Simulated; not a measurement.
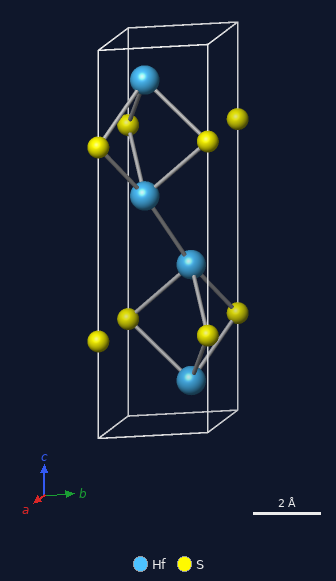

Phonons of solid Hf2S, space group P6₃/mmc (No. 194), at the zone centre. The picture is a ball-and-stick view of the cell of the calculation, seen slightly off an axis.

Method: DFT PBE, scalar-relativistic, plane waves, PAW.

Input file:
```yaml
crystal:
  lattice:
    - [3.3825136424, 0.0, 0.0]
    - [-1.6912568212, 2.929342743, 0.0]
    - [0.0, 0.0, 11.84570327]
  atoms:
    - { symbol: Hf, position: [0.6666666667, 0.3333333333, 0.8993827313] }
    - { symbol: Hf, position: [0.3333333333, 0.6666666667, 0.3993827313] }
    - { symbol: Hf, position: [0.6666666667, 0.3333333333, 0.6006172687] }
    - { symbol: Hf, position: [0.3333333333, 0.6666666667, 0.1006172687] }
    - { symbol: S, position: [0.0, 0.0, 0.75] }
    - { symbol: S, position: [0.0, 0.0, 0.25] }
basis:
  ecutwfc: 420
kpoints:
  mp_grid: { grid: [12, 12, 4] }
hamiltonian:
  xc: pbe
scf:
  occupations: { method: fermi_dirac, width: 0.15 }
output:
  eigenvalues: true
phonons:
  method: dfpt
  eigenvectors: true
```

Command:
```bash
dft run input.yaml --threads 2 --pin off --max-ram 7168MiB --backend cpu --events-out ev --progress --plain --runs-dir out
```

The frequencies depend somewhat on the k-mesh and the smearing.

List the optical modes.

The calculation's cell holds 6 atoms, so there are 15 optical modes, in 9 levels when close ones are counted together. No level is unstable.

```tsv
level	symmetry	frequency (cm⁻¹)	activity
1	E₂g	75	Raman-active
2	E₂u	77	silent
3	E₁g	106	Raman-active
4	B₂u	111	silent
5	B₁g	132	silent
6	A₁g	148	Raman-active
7	E₂g	250	Raman-active
8	E₁u	257	infrared-active
9	two close modes	304	not assigned
```

In this calculation the crystal has no gap, so free carriers would screen its infrared response.

The displacement patterns (one member of each degenerate set), 6 of the levels:

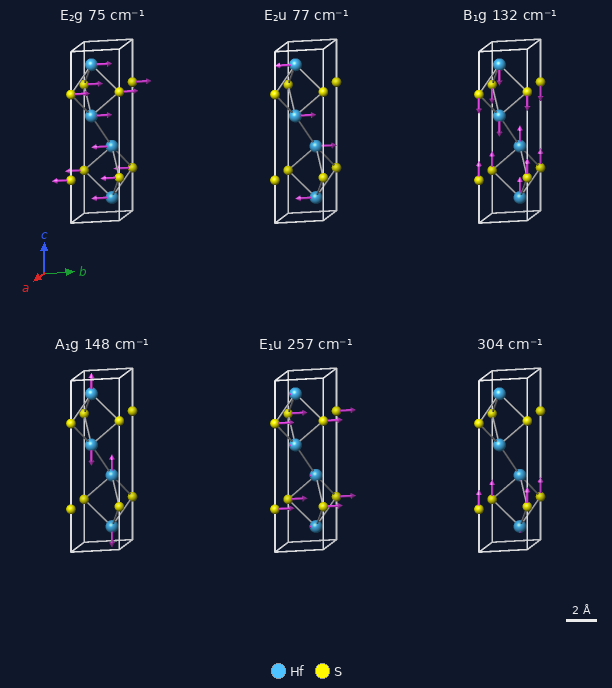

Time and hardware: the PBE phonon run behind this took 8.8 min of wall time on 2 threads of Intel Xeon Platinum 8259CL (Skylake/Cascade Lake), with a peak memory of 4 GiB. The host was shared, so the time is rough. The program was a development build.
